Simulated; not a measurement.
CoO2

Input file:

```
crystal:
  lattice:
    - [2.4248156323, -1.4032438889, 0.1696213905]
    - [2.4248156323, 1.4032438889, 0.1696213905]
    - [-0.3188692089, 0.0, 4.3584912091]
  atoms:
    - { symbol: Co, position: [0.3633333333, 0.3633333333, 0.2166666666], spin: 0.68 }
    - { symbol: O, position: [0.69726166, 0.69726166, 0.4298117053] }
    - { symbol: O, position: [0.0294050066, 0.0294050066, 0.003521628] }
basis:
  ecutwfc: 420
kpoints:
  mp_grid: { grid: [18, 18, 10] }
  band_path:
    path:
      - [[0.0, 0.0, 0.0], [-0.33331695, 0.33331695, 0.0]]
      - [[-0.66668305, -0.33331695, 0.0], [-0.5, -0.5, 0.0], [0.0, 0.0, 0.0], [-0.5, -0.5, 0.5], [-0.66697889, -0.33302111, 0.5]]
      - [[-0.33302111, 0.33302111, 0.5], [0.0, 0.0, 0.5], [0.0, 0.0, 0.0]]
      - [[-0.5, 0.0, 0.5], [0.0, 0.0, 0.0], [-0.5, 0.0, 0.0]]
    npoints: 14
hamiltonian:
  xc: pbe
  dispersion: d3bj
scf:
  occupations: { method: gaussian, width: 0.1 }
  n_extra_bands: 7
output:
  forces: true
  stress: true
  eigenvalues: true
  populations: true
  dos: { projected: true, de: 0.02, nscf_kmesh: { grid: [27, 27, 15] } }
  bader: true
  write_density: true
  write_potential: true
  elf: true
  volumetric_format: npy
magnetization:
  spin_polarized: true
checkpoint:
  read: start.run
  write: ck
  compress: false
  write_wavefunctions: false
  write_every: 100000
```

Command:

```sh
dft run input.yaml --threads 1 --pin off --max-ram 2560MiB --backend cpu --events-out ev --progress --plain --runs-dir out
```

Below, planes, directions and counts refer to the cell of the magnetic structure (a = 2.81 Å, b = 2.81 Å, c = 4.37 Å, α = 89.84°, β = 90.16°, γ = 120.01°).

Space group C2/m; spin-polarised.

Method: DFT PBE+D3(BJ), scalar-relativistic, plane waves, PAW.

Core electrons are frozen (PAW), and the valence fields are smoothed inside the atomic spheres.

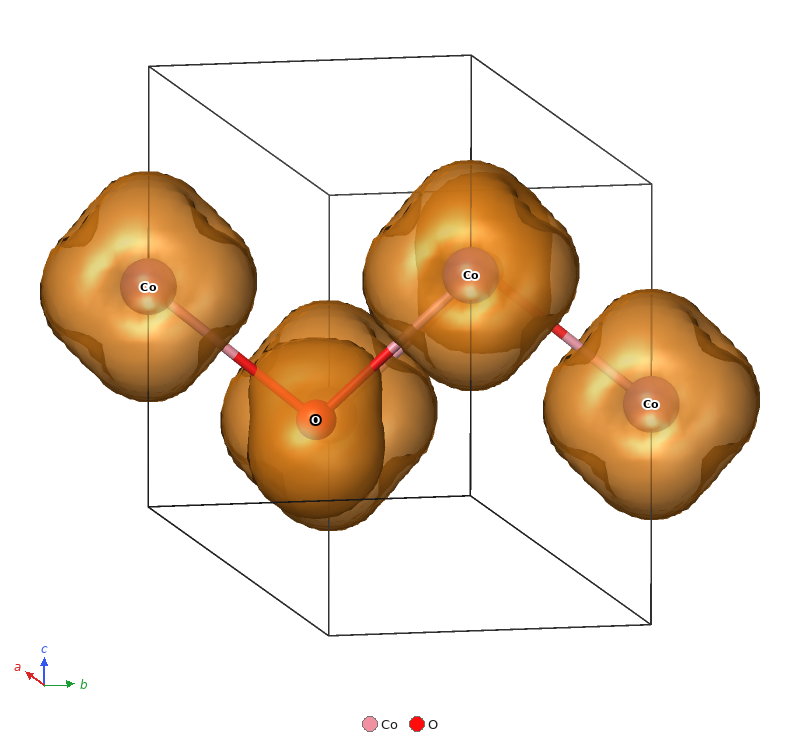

Figure 1. Isosurface of the magnetisation density (up minus down) at +0.02 e/Å³ (orange), seen at an oblique angle. Sticks mark near contacts.

### Where is the spin, and how is it ordered?

The largest spin moments sit on Co: +0.6 μB in one cell of 3 atoms, with smaller moments on O (up to +0.09 μB): parallel main moments, as the calculation's own cell holds one site of this kind. The cell of the calculation (3 atoms) carries 0.9 μB of net spin moment.

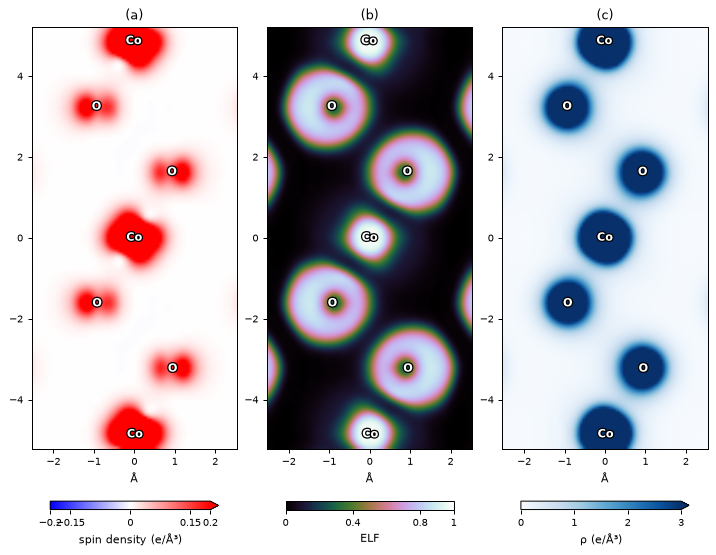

Figure 2. (a) spin density (up minus down); (b) ELF; (c) valence pseudo-density on the (110) plane of the cell of the magnetic structure.

### Describe what can be read from this map.

Atoms in the plane: Co and O. Co–O (1.87 Å): the density is about 0.84 e/Å³ at the midpoint; the ELF peaks at about 0.85 in the valence shell of O, 0.6 Å from its nucleus, and is about 0.25 at the midpoint (no shared electron pair shows on this line). Between the atoms the lowest density in this plane is 0.005 e/Å³. The features right at Co lie inside the PAW spheres, where the map follows smoothed inner orbitals and isn't to be read closely.

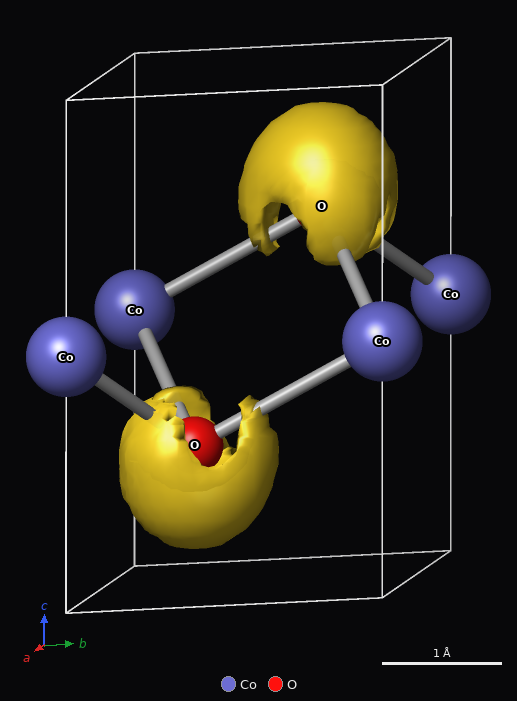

Figure 3. Isosurface of the electron localisation function at 0.8 (yellow), seen slightly off an axis. Only the valence region is drawn (cores and ρ < 0.01 e/Å³ removed). Sticks mark near contacts.

### What do the ELF domains correspond to?

At this value the surface marks out two regions wrapped around O (the valence shell of each), counted in one cell of 3 atoms. Regions shared between cells count once.

### How much charge does the calculation move between the atoms?

Electrons move from Co towards O. Bader charges: Co +1.52 and O −0.76 e.

### Metal or insulator at this level of theory?

It has no gap at the Fermi level in this calculation; for some compounds with open d or f shells that is a failure of the functional, or of the magnetic order tried, and not a property.

Time and hardware: the run behind this (3 atoms in its input, 2 SCF iterations) needed 3.4 min (wall time) on one thread of Arm Neoverse V2. The host was shared, and the program was a development build.
